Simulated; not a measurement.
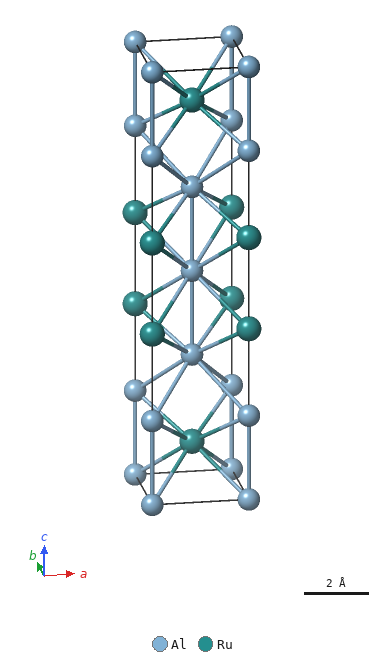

Lattice vibrations of a crystal of Al3Ru2, at the zone centre. The picture is a ball-and-stick view of the conventional cell (2 times the calculation's cell), seen from a free direction. Lengths and directions refer to the drawn axes.

Theory: DFT PBEsol, scalar-relativistic, plane waves, PAW. Settings: plane-wave cutoff 420 eV; k-point mesh 16 × 16 × 16; occupations fermi dirac; smearing width 0.15 eV; no spin polarisation.

The frequencies depend somewhat on the k-mesh and the smearing.

Question: Which optical modes does it have, at what frequencies, and is it stable there?

Answer: The calculation's cell holds 5 atoms, so there are 12 optical modes, in 7 levels. No level is unstable.

```csv
level,symmetry,frequency (cm⁻¹),activity
1,E_g,147,Raman-active
2,A₁g,181,Raman-active
3,E_u,260,infrared-active
4,A₂u,266,infrared-active
5,E_u,292,infrared-active
6,E_g,356,Raman-active
7,two close modes,395,not assigned
```

In this calculation the crystal has no gap, so free carriers would screen its infrared response.

The displacement patterns (one member of each degenerate set), 6 of the levels:

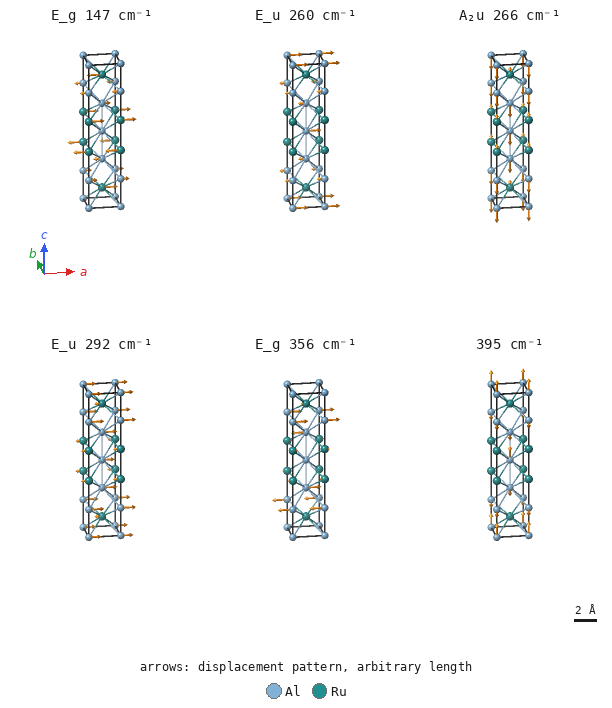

Timing: the PBEsol phonon run behind this needed 28 min on 2 threads of Arm Neoverse N1, with a peak memory of 3.5 GiB. The command was `dft run input.yaml --threads 2 --pin off --max-ram 7168MiB --backend cpu --events-out ev --progress --plain --runs-dir out`. The host was shared, so the time is rough. The program was a development build.
